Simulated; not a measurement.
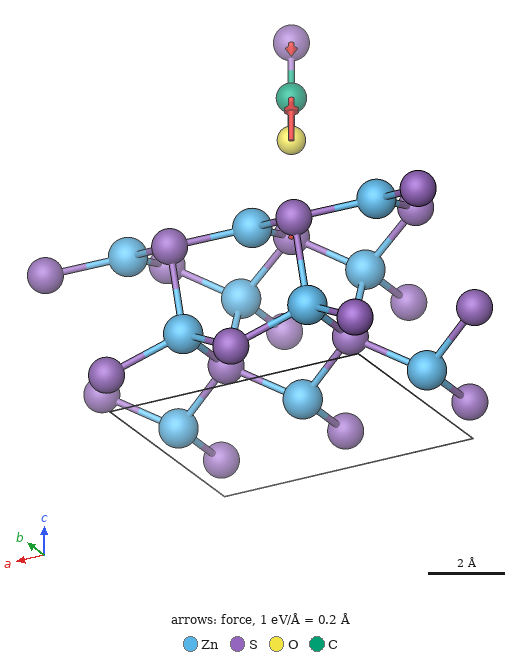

Starting geometry of a slab of composition Zn8CS9O (cut from the P6_3mc phase) with the computed forces as red arrows. A ball-and-stick model of the cell of the calculation, outlined in the plane, without the vacuum (origin shifted), seen from a free direction.

Case: 1 COS a cell, donor, over a top S site. The slab is the (1 0 0) face of ZnS with COS on it. 8 atoms are held fixed.

Method: DFT PBE+D3(BJ), scalar-relativistic, plane waves, PAW. (plane-wave cutoff 420 eV; k-point mesh 2 × 3 × 1; occupations gaussian; smearing width 0.05 eV; no spin polarisation; dipole correction; atoms relaxed in a fixed cell; force threshold 0.04 eV/Å; at most 100 steps)

Question: Is this structure relaxed? If not, where do the atoms go?

Answer: It isn't relaxed: the largest force vector, on the O atom, is 5.86 eV/Å. The final displacements follow the starting forces only in part (cosine between the two patterns 0.38). After 26 accepted moves (30 points after the start) the energy has fallen by 0.537 eV per cell of the calculation. Largest force component left free by the constraints: 5.9 eV/Å at the start, 0.011 eV/Å at the end. The line search rejected the trial steps at points 8, 28 of the run, counted from 0. 2 steps only repeated the SCF at the same geometry. The forces were under the threshold at step 5 (counted from 0), but the run went on from there. An S atom moves most: 2.22 Å at 25° to the normal (−c side). Largest moves by element: S 2.22 Å, O 1.76 Å, C 0.97 Å, Zn 0.01 Å. The cell stays as it was. Near-neighbour distances that change, for instance: C–O 1.237 → 1.171 Å, C–S 1.611 → 1.564 Å, S–Zn 2.355 → 2.349 Å, S–Zn 2.429 → 2.425 Å. Cost: 12 min on 4 threads of Arm Neoverse V1 (shared host), peak memory 2.2 GiB.

Limits of the set-up: the periodic images lie only 6.2 Å apart, so the values are limited by the cell's size.
